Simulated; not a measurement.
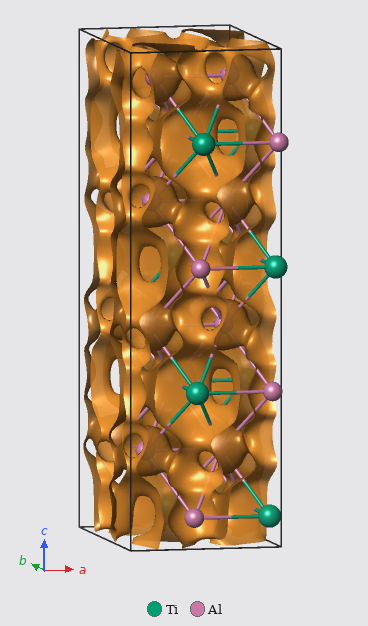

Figure 1: TiAl₃. Isosurface of the electron localisation function at 0.55 (orange), seen slightly off an axis. Only the valence region is drawn (cores and ρ < 0.01 e/Å³ removed). Sticks mark near contacts.

Space group Cm; a cell that goes back to a database of computed crystals (as listed there, or changed since), not necessarily the ambient phase; not relaxed (largest force 1.1 eV/Å); computed without spin polarisation.

Computed with an electronic-structure code, DFT PBEsol, scalar-relativistic, plane waves, PAW.

In a PAW calculation such maps are meaningful between the atoms, not at the nuclei.

```
Ti Al
1.0
    -3.81555    3.81555    0.00000
     3.81555    3.81555    0.00000
     0.31784   -0.31784  -17.10799
Ti Al
8 24
Direct
  0.42191 0.50000 0.06250
  0.92191 0.00000 0.06250
  0.94273 0.50000 0.31250
  0.44273 0.00000 0.31250
  0.46356 0.50000 0.56250
  0.96356 0.00000 0.56250
  0.98438 0.50000 0.81250
  0.48438 0.00000 0.81250
  0.48438 0.50000 0.81250
  0.98438 0.00000 0.81250
  0.92191 0.50000 0.06250
  0.42191 0.00000 0.06250
  0.44273 0.50000 0.31250
  0.94273 0.00000 0.31250
  0.96356 0.50000 0.56250
  0.46356 0.00000 0.56250
  0.22397 0.75000 0.68750
  0.72397 0.25000 0.68750
  0.74479 0.75000 0.93750
  0.24479 0.25000 0.93750
  0.18232 0.75000 0.18750
  0.68232 0.25000 0.18750
  0.70314 0.75000 0.43750
  0.20314 0.25000 0.43750
  0.72397 0.75000 0.68750
  0.22397 0.25000 0.68750
  0.24479 0.75000 0.93750
  0.74479 0.25000 0.93750
  0.68232 0.75000 0.18750
  0.18232 0.25000 0.18750
  0.20314 0.75000 0.43750
  0.70314 0.25000 0.43750
```

Q: What do the ELF domains correspond to?

A: At this value the surface marks out one network that runs through the whole crystal, counted in one cell of 32 atoms. Any copies at cell faces, edges or corners count once. Profiles from the grid: Ti–Al (2.68 Å): the ELF is about 0.40 at the midpoint. Al–Al (2.68 Å): the ELF peaks at about 0.70 between the atoms.

Q: Metal or insulator at this level of theory?

A: It is gapless in this calculation (a metal or semimetal).

Timing: the PBEsol single point behind this (16 atoms in its input) needed 40 s of wall time on 2 threads of AMD EPYC 9R45 (Zen 5), with a peak memory of 1.4 GiB. Launch command: `dft run input.yaml --threads 2 --pin off --max-ram 5120MiB --backend cpu --events-out ev --progress --plain --runs-dir out`. The host was shared with other jobs. The program was a development build.
